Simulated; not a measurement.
## Al2O3: 6 runs along one coordinate

System: Al2O3 (P2₁, 10 atoms in the cell).
Method: DFT PBE, scalar-relativistic, plane waves, PAW, PAW set soft_1, no spin polarisation.

The 6 runs differ only in the geometry, by a strain of the cell at fixed fractional positions. Against run 3, the strain is εxx = η, εxy = 0.07 η and εyy = η. The structure derives from a Materials Project entry.

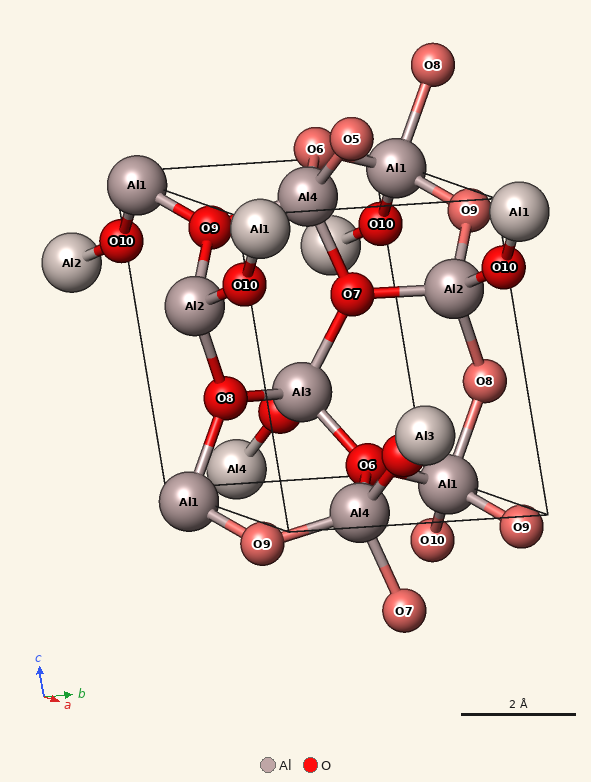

Figure 1. The structure of run 3 (ball-and-stick view of the cell of the calculation, set on other vectors, seen slightly off an axis; neighbours outside the cell are drawn fainter; atoms are numbered from 1 in the order of the input).

### Input of run 3
```yaml
crystal:
  lattice:
    - [5.2654093537, -3.2588938017, 0.0]
    - [4.8470890921, 2.5278698177, 0.0]
    - [0.0, 0.0, 4.9892140785]
  atoms:
    - { symbol: Al, position: [0.9912209832, 0.6720486692, 0.9318866419] }
    - { symbol: Al, position: [0.3279513308, 0.0087790168, 0.9318866419] }
    - { symbol: Al, position: [0.6720486692, 0.9912209832, 0.4318866419] }
    - { symbol: Al, position: [0.0087790168, 0.3279513308, 0.4318866419] }
    - { symbol: O, position: [0.7833406966, 0.2166593034, 0.4862095676] }
    - { symbol: O, position: [0.896951133, 0.6583411884, 0.5888785743] }
    - { symbol: O, position: [0.3416588116, 0.103048867, 0.5888785743] }
    - { symbol: O, position: [0.6583411884, 0.896951133, 0.0888785743] }
    - { symbol: O, position: [0.103048867, 0.3416588116, 0.0888785743] }
    - { symbol: O, position: [0.2166593034, 0.7833406966, 0.9862095676] }
basis:
  ecutwfc: 520.0
kpoints:
  mp_grid: { grid: [6, 6, 6] }
hamiltonian:
  xc: pbe
  pseudopotentials: { kind: paw, paw: { folder: soft_1 } }
scf:
  occupations: { method: gaussian, width: 0.05 }
output:
  forces: true
  stress: true
  eigenvalues: true
```

Command:
```bash
dft run input.yaml --threads 4 --pin off --max-ram 8192MiB --backend cpu --events-out ev --progress --plain --runs-dir out
```

Run 2 differs from it as follows:
```diff
-    - [5.2654093537, -3.2588938017, 0.0]
-    - [4.8470890921, 2.5278698177, 0.0]
+    - [5.0826533577, -3.1543137363, 0.0]
+    - [4.6643330961, 2.4232897523, 0.0]
```

### Results, with one run withheld

```csv
run,strain parameter η (%),"free energy per atom, from the lowest run given (meV)",pressure (GPa),gap on the mesh (eV)
1,−7.2669,50.72,16.08,4.52
2,−3.6334,?,?,?
3,0.0000,0.00,−8.17,3.45
4,3.6334,98.43,−14.86,2.85
5,7.2669,249.79,−19.19,2.24
6,10.9003,437.78,−21.80,1.63
```

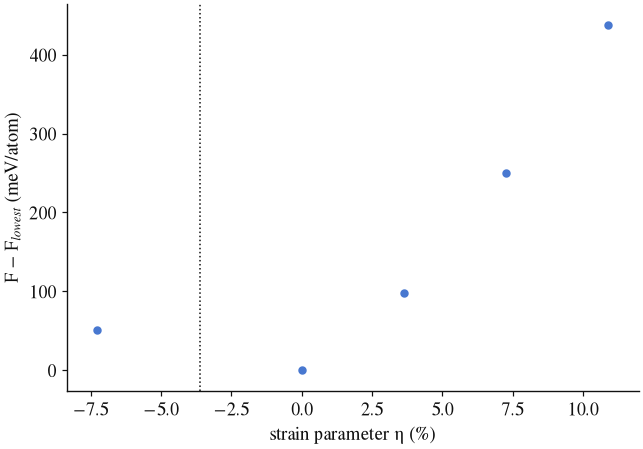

Figure 2. Free energy per atom of the runs given; the dotted line marks run 2.

What should run 2 give?

A cubic polynomial in the coordinate, fitted to the 5 runs given, misses them by at most 0.64 meV per atom. With x = η − 2.9067, it reads F = 73.255 + 32.179 x + 2.235 x² − 0.069777 x³ (meV per atom). At run 2 it gives −22.08 meV per atom, and the run itself gives −24.72. The fit has its minimum at η = −2.7785 %. The gap on the mesh goes, without turning, from 4.52 eV in run 1 to 1.63 eV in run 6; run 2 has 4.02 eV. These are gaps of this functional on this mesh, which can miss the band edges; they aren't the measured gap.

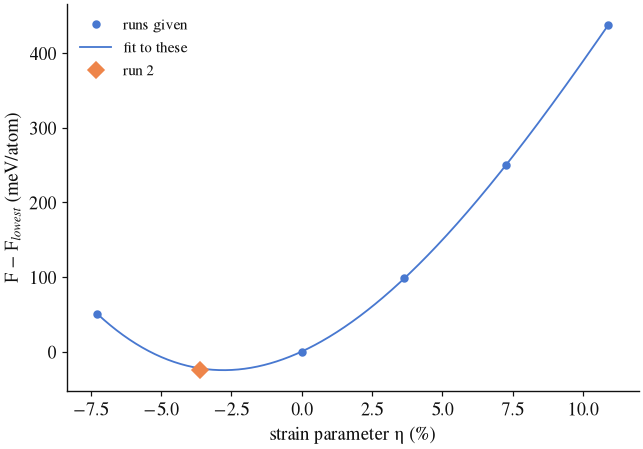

Figure 3. The fit and the withheld run.

### Output, shortened to warnings, some set-up lines, iterations and results (run 2)
```
Basis set: ecut = 520 eV, 3637 PW (Γ), exchange–correlation on 90×80×80 points (8 copies of the dense FFT grid, shifted against one another)
Symmetry: 2 space group operations
k-points: 80 of 216 (time reversal used)
Initial density: superposition of atomic densities (chi_scale 0.1, normalization cell, long waves kept (reshape's long-wave potential 0.01 eV rms))
[...]
SCF iter   1: F=—  HF=-5574.273082 eV  |F-HF|=—  |Δ(HF+E_count)|=         —  Δρ=1.25e-1  dr2=2.17e1  ethr=3.10e-3  ⟨swp⟩=6.3  Hψ=12817  notcnv=0  defer=16
SCF iter   2: F=—  HF=-5568.575076 eV  |F-HF|=—  |Δ(HF+E_count)|=    5.70e0  Δρ=4.72e-2  dr2=1.29e0  ethr=3.10e-3  ⟨swp⟩=3.2  Hψ=6787  notcnv=0  defer=232
SCF iter   3: F=—  HF=-5568.398162 eV  |F-HF|=—  |Δ(HF+E_count)|=   1.77e-1  Δρ=2.14e-2  dr2=4.29e-1  ethr=2.68e-3  ⟨swp⟩=2.0  Hψ=3843  notcnv=0  defer=163
SCF iter   4: F=—  HF=-5568.417935 eV  |F-HF|=—  |Δ(HF+E_count)|=   1.98e-2  Δρ=9.97e-3  dr2=1.00e-1  ethr=8.94e-4  ⟨swp⟩=2.9  Hψ=4503  notcnv=0  defer=83
SCF iter   5: F=—  HF=-5568.405117 eV  |F-HF|=—  |Δ(HF+E_count)|=   1.28e-2  Δρ=1.47e-3  dr2=3.15e-3  ethr=2.08e-4  ⟨swp⟩=3.0  Hψ=5561  notcnv=0  defer=176
SCF iter   6: F=—  HF=-5568.409844 eV  |F-HF|=—  |Δ(HF+E_count)|=   4.73e-3  Δρ=4.15e-4  dr2=2.23e-4  ethr=6.56e-6  ⟨swp⟩=2.0  Hψ=4373  notcnv=0  defer=96
SCF iter   7: F=—  HF=-5568.410124 eV  |F-HF|=—  |Δ(HF+E_count)|=   2.80e-4  Δρ=2.55e-4  dr2=7.21e-5  ethr=4.65e-7  ⟨swp⟩=2.0  Hψ=3981  notcnv=0  defer=96
SCF iter   8: F=—  HF=-5568.410078 eV  |F-HF|=—  |Δ(HF+E_count)|=   4.66e-5  Δρ=6.50e-5  dr2=5.29e-6  ethr=1.50e-7  ⟨swp⟩=2.0  Hψ=4013  notcnv=0  defer=96
SCF iter   9: F=—  HF=-5568.410085 eV  |F-HF|=—  |Δ(HF+E_count)|=   7.25e-6  Δρ=1.03e-5  dr2=1.97e-7  ethr=1.10e-8  ⟨swp⟩=2.0  Hψ=3801  notcnv=0  defer=96
SCF iter  10: F=-5568.410085 eV  HF=-5568.410085 eV  |F-HF|=7.71e-9  |Δ(HF+E_count)|=   4.65e-7  Δρ=2.07e-6  dr2=6.68e-9  ethr=2.08e-10  ⟨swp⟩=10.3  Hψ=12208  notcnv=0
SCF 1 converged in 10 iterations: F = -5568.410085 eV  dr2 = 6.68e-9
SCF converged after 10 iterations
Free energy (F): -5568.410085 eV
Harris-Foulkes:  -5568.410085 eV  (|F-HF|=7.71e-9)
Internal energy: -5568.410085 eV  (E = F + TS)
E sigma→0 (E₀):  -5568.410085 eV
Fermi energy:    4.534498 eV
--- Per-component energies (eV) ---
  E_band       = -183.682412
  E_kinetic    = 1124.629857
  E_local      = -2969.470404  (includes V_loc(G=0)·N_el)
  E_nonlocal   = 355.322327
  E_hartree    = 1128.465412
  E_xc         = -585.373119
  E_vxc        = -670.985928  (∫ρ·V_xc dr)
  E_paw        = -2859.272975  (= ΣΔE_a)
  E_vpaw       = -280.107233  (= ΣTr[D̂ρ^β])
  E_aug_tail   = 0.001303  (compensation charges beyond the density's cutoff)
  E_ewald      = -1762.712487
  E_smearing   = -0.000000  (= −TS)
  E_closure    = 0.000000  (closes the sum)
  Σ components = -5568.410085   (vs F -5568.410085, Δ=0.00e0)
--- Forces (eV/Å), atoms counted from 1 ---
  atom   1  Al     1.78609659     1.86578658    -0.46009207
  atom   2  Al     1.36414835    -1.62263478    -0.20763967
  atom   3  Al    -1.36414835     1.62263478    -0.20763967
  atom   4  Al    -1.78609659    -1.86578658    -0.46009207
  atom   5  O      2.28918926    -0.04324309    -0.01794641
  atom   6  O      0.67943730     0.37664661     1.26263598
  atom   7  O      0.30435748    -0.11187571    -0.57695421
  atom   8  O     -0.30435748     0.11187571    -0.57695421
  atom   9  O     -0.67943730    -0.37664661     1.26263598
  atom  10  O     -2.28918926     0.04324309    -0.01794641
  max |Σ_I F_I| component: 7.25e-6 eV/Å
--- Stress (GPa, compression-positive) ---
        2.029577      12.861945       0.000000
       12.861954       2.468779       0.000000
        0.000000       0.000000       0.748873
  P = ⅓ Tr σ = 1.7491 GPa (17.491 kbar)
```

Time and hardware: 6 timed runs behind this (PBE single point; inputs of 10 atoms) took 6.1 to 11 s of wall time each (median 9.3 s), on 4 threads of Intel Xeon Gold 6455B (Sapphire Rapids). The hosts were shared with other jobs. The program was a development build.
